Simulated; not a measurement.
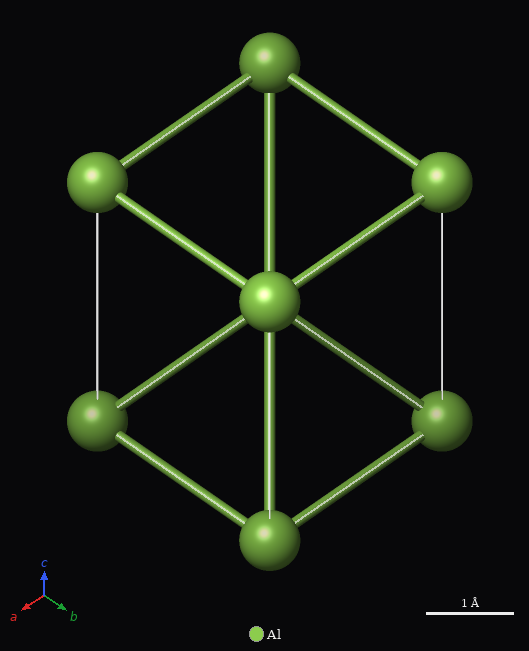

This ball-and-stick model is shown along [111]. The edges of the conventional unit cell are marked.

The lattice constants are a = 2.82 Å, b = 2.82 Å, c = 3.82 Å, α = 90.00°, β = 90.00°, γ = 90.00°.

The composition is Al.

Give the crystal system and centring.

Answer. Body-centred tetragonal.

How far does the bonding extend?

Answer. The bonds build a three-dimensional framework.

The cell started as a structure as deposited in the Crystallography Open Database. The cell was then strained or its atoms displaced on purpose. It went into a calculation with the program.

At this level of theory the cell isn't at rest (compressed, at 4 GPa), so its distances can differ from those at equilibrium, the more so the softer the solid.

Cost: the PBE+D3(BJ) single point behind this took 6.1 s (wall time) on 2 threads of Intel Xeon at 2.7 GHz, with a peak memory of 0.47 GiB. The host was shared, so the time is rough. The program was a development build.
